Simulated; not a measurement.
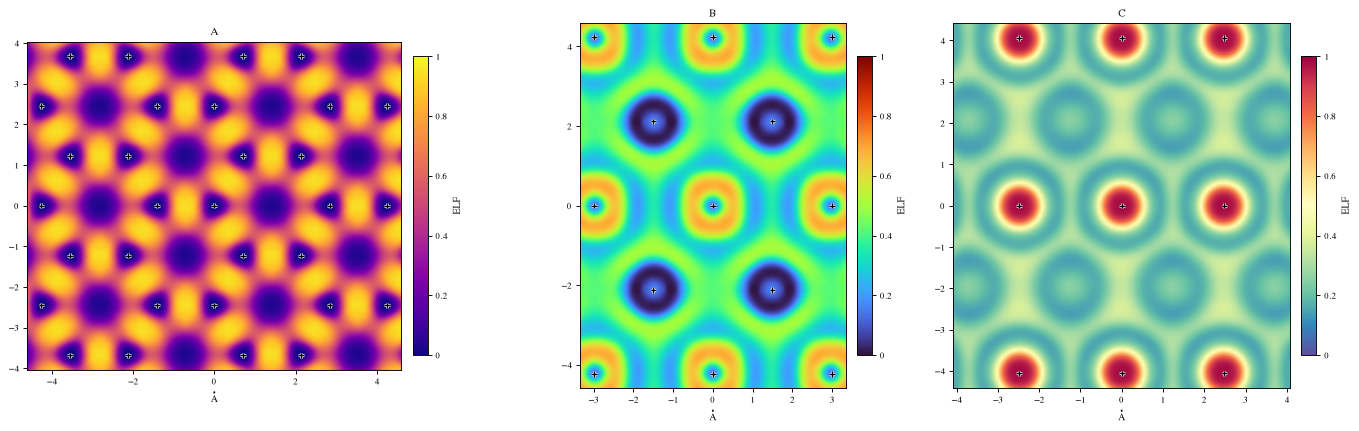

The ELF of 3 systems, each on a plane through atoms (crosses mark nuclei in the plane).

Theory: Kohn-Sham DFT of a periodic cell, PBE, built-in PAW.

System 1: AlRu, the (101) plane of the conventional cell. Space group Pm-3m; computed pressure about 2 GPa in this cell.

```yaml
crystal:
  lattice:
    - [2.99160, 0.00000, 0.00000]
    - [0.00000, 2.99160, 0.00000]
    - [0.00000, 0.00000, 2.99160]
  atoms:
    - { symbol: Ru, position: [0.50000, 0.50000, 0.50000] }
    - { symbol: Al, position: [0.00000, 0.00000, 0.00000] }
```

System 2: Co, the (100) plane of the conventional cell. Space group P-3m1; a cell that goes back to a database of computed crystals (as listed there, or changed since), not necessarily the ambient phase; not relaxed (largest force 0.5 eV/Å); spin-polarised.

```cif
data_structure
_symmetry_space_group_name_H-M 'P 1'
_symmetry_Int_Tables_number 1
_cell_length_a 2.4874
_cell_length_b 2.4874
_cell_length_c 4.0633
_cell_angle_alpha 90.000
_cell_angle_beta 90.000
_cell_angle_gamma 120.000
_cell_volume 21.77
loop_
_atom_site_label
_atom_site_type_symbol
_atom_site_fract_x
_atom_site_fract_y
_atom_site_fract_z
_atom_site_occupancy
Co1 Co 0.33333 0.66667 0.74014 1
Co2 Co 0.66667 0.33333 0.25986 1
```

System 3: C, the (001) plane of the conventional cell. Space group C2/m; a cell that goes back to a database of computed crystals (as listed there, or changed since), not necessarily the ambient phase; computed pressure about 4 GPa in this cell.

Which map belongs to which system?

Panel A is system 3, C: the plane holds C. C–C (1.42 Å): the ELF peaks at about 0.95 between the atoms: a covalent bond. Panel B is system 1, AlRu: the plane holds Ru and Al. Al–Ru (2.59 Å): the ELF is about 0.35 at the midpoint. Panel C is system 2, Co: the plane holds Co. Co–Co (2.49 Å): the ELF is about 0.25 at the midpoint (no localised pair shows between them).

Timing: 3 timed runs behind this (PBE single point; inputs of 2 atoms) took 1.6 to 12 s of wall time each, on 2 threads of Intel Xeon at 2.5 GHz (Skylake/Cascade Lake). Launch command: `dft run input.yaml --threads 2 --pin off --max-ram 5632MiB --backend cpu --events-out ev --progress --plain --runs-dir out`. The hosts were shared with other jobs. The program was a development build.
